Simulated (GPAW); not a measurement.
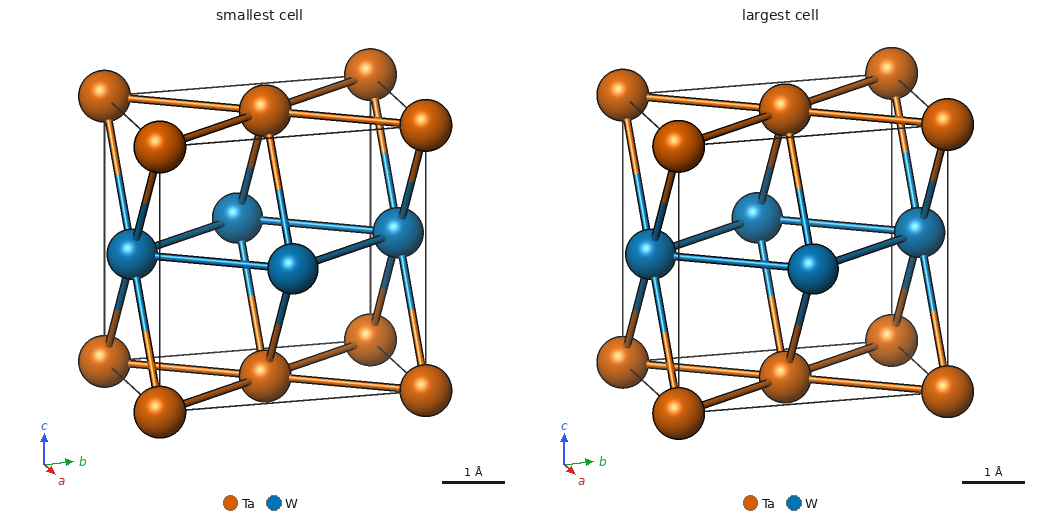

TaW, space group Cmmm (No. 65), relaxed (cell and atoms, zero pressure) with five choices of dispersion term on top of PBEsol; the smallest and the largest of the relaxed conventional cells are drawn to one scale (sticks follow a distance rule). The start was a structure listed in the Materials Project. It needn't be the stable form of this composition.

Alike in all runs: GPAW 26.7.0; functional PBEsol; potentials PAW data sets generated in the run's folder for this functional; cutoff 600 eV; k mesh 7 × 7 × 5 on the run's cell of 2 atoms; occupations fermi-dirac, width 0.05 eV; no spin polarisation; no spin-orbit coupling. All runs are metallic.

| level | volume (Å³/atom) | a (Å) | b (Å) | c (Å) |
| --- | --- | --- | --- | --- |
| D4 | 16.36 | 3.185 | 4.553 | 4.512 |
| none | 16.52 | 3.196 | 4.570 | 4.524 |
| D3(BJ)-ATM | ? | ? | ? | ? |
| D3(BJ) | 16.07 | 3.167 | 4.522 | 4.491 |
| D3 | 16.13 | 3.171 | 4.529 | 4.494 |

What does D3(BJ)-ATM give?

Answer. Volume 16.17 Å³/atom; a 3.173 Å; b 4.533 Å; c 4.496 Å. That is between D3 and D4 in volume.

Order the levels by the relaxed volume, smallest first.

Answer. D3(BJ) (16.07 Å³/atom), D3 (16.13 Å³/atom), D3(BJ)-ATM (16.17 Å³/atom), D4 (16.36 Å³/atom), none (16.52 Å³/atom). Rows within a few tenths of a per cent can't be told apart.

Caveat: later steps reuse the first step's grids; pairwise dispersion terms can overbind metals strongly; spin-orbit coupling is left out, which matters for Ta and W, if less for volumes and forces than for levels.

Timing: 5 timed runs behind this (inputs of 2 atoms) took 52 to 64 s of wall time each (median 57 s), on one thread of Intel Xeon 6975P-C (Granite Rapids). Of these: PBEsol cell relaxation, 52 s; PBEsol+D3 cell relaxation, 55 s; PBEsol+D4 cell relaxation, 57 s; PBEsol+D3(BJ) cell relaxation, 64 s. Each time covers all that its run computed. The hosts were shared, so the times are rough.
